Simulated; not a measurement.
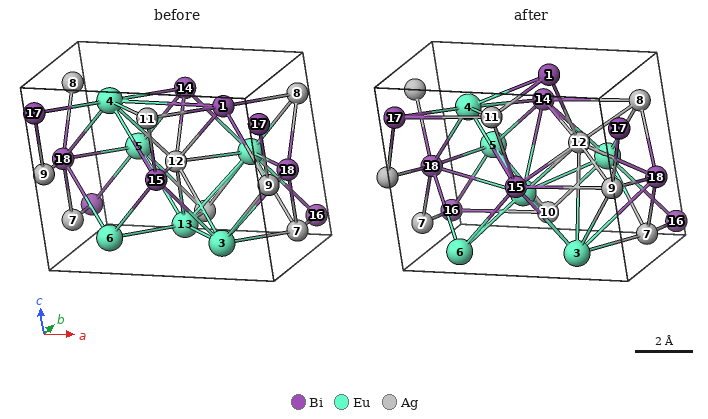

The structure of a defect cell of composition EuAgBi before (left) and after (right) a relaxation, at one scale.

A ball-and-stick model of the cell of the calculation (origin shifted), seen slightly off an axis.

Atoms near the defect were shaken at random by about 0.03 Å in each direction, so part of the fall in energy undoes that.

These are results of an electronic-structure code, DFT PBE, scalar-relativistic, plane waves, PAW, not measurements.

Input
```yaml
crystal:
  lattice:
    - [0.0, 0.0, -8.1735146968]
    - [7.4179375331, -4.2827482316, 0.0]
    - [-7.4179375331, -4.2827482316, 0.0]
  atoms:
    - { symbol: Bi, position: [0.005499553, 0.0009917575, -0.0008364615] }
    - { symbol: Eu, position: [0.0, 0.3333333333, 0.6666666667], spin: 7.57 }
    - { symbol: Eu, position: [0.0, 0.6666666667, 0.3333333333], spin: 7.57 }
    - { symbol: Eu, position: [0.5, 0.0, 0.0], spin: 7.57 }
    - { symbol: Eu, position: [0.5, 0.3333333333, 0.6666666667], spin: 7.57 }
    - { symbol: Eu, position: [0.5, 0.6666666667, 0.3333333333], spin: 7.57 }
    - { symbol: Ag, position: [0.25, 1.0, 0.3333333333] }
    - { symbol: Ag, position: [0.25, 0.3333333333, 1.0] }
    - { symbol: Ag, position: [0.25, 0.6666666667, 0.6666666667] }
    - { symbol: Ag, position: [0.7530441993, 0.3312214026, 0.3281328983] }
    - { symbol: Ag, position: [0.7540900547, 0.6639776705, 1.0024502273] }
    - { symbol: Ag, position: [0.7524787982, 1.0070017688, 0.6804967112] }
    - { symbol: Eu, position: [0.7502783799, 0.9999789686, 0.3371213853], spin: 7.0 }
    - { symbol: Bi, position: [0.75, 0.3333333333, 1.0] }
    - { symbol: Bi, position: [0.75, 0.6666666667, 0.6666666667] }
    - { symbol: Bi, position: [0.25, 0.3333333333, 0.3333333333] }
    - { symbol: Bi, position: [0.25, 0.6666666667, 1.0] }
    - { symbol: Bi, position: [0.25, 1.0, 0.6666666667] }
basis:
  ecutwfc: 420
  xc_grid: 2
kpoints:
  mp_grid: { grid: [3, 3, 3], shift: [0.0, 0.0, 0.0] }
hamiltonian:
  xc: pbe
scf:
  occupations: { method: gaussian, width: 0.05 }
  lower_state_search: "off"
output:
  forces: true
  stress: false
  eigenvalues: true
  populations: true
  write_density: true
  write_potential: true
  elf: true
  volumetric_format: npy
magnetization:
  spin_polarized: true
relax:
  adjacent_minimum: "off"
  f_tol: 0.03
  max_steps: 40
```

Run as
```bash
dft run input.yaml --threads 8 --pin off --max-ram 14336MiB --backend cpu --events-out ev --progress --plain --runs-dir out
```

Summarise the run.

The run was cut off at its time limit before the relaxation converged, so the last structure is only a point on the way. Ag12 moves most: 2.20 Å along [2 0 1]. Largest moves by element: Ag 2.20 Å, Bi 1.67 Å, Eu 1.51 Å. The cell stays as it was. Near-neighbour distances that change, for instance: Ag9–Ag12 4.970 → 2.921 Å, Ag8–Ag12 4.918 → 2.918 Å, Eu13–Bi18 4.969 → 3.366 Å, Eu13–Bi14 4.917 → 3.378 Å. New near contacts form, among them: Ag8–Ag12 (4.92 → 2.92 Å), Ag9–Ag12 (4.97 → 2.92 Å), Eu13–Bi14 (4.92 → 3.38 Å), Eu13–Bi15 (4.92 → 3.38 Å). Near contacts open, among them: Bi1–Ag8 (3.48 → 4.60 Å), Bi1–Ag9 (3.49 → 4.60 Å), Eu4–Eu13 (3.54 → 4.87 Å). Among the angles between lasting bonds that change: Ag7–Bi1–Ag12 177.9° → 102.7°, Eu13–Ag12–Bi14 120.0° → 63.1°, Ag12–Bi1–Eu13 107.4° → 163.6°. After 15 geometry steps the energy has fallen by 2.413 eV per cell of the calculation. The largest force component goes from 0.48 to 0.12 eV/Å. The run took 32 min on 8 threads of Arm Neoverse V2, on a shared host, peak memory 5.6 GiB.

Limits of the set-up: the periodic images lie only 8.2 Å apart, so the values are limited by the cell's size; 4f states are treated without a Hubbard U.
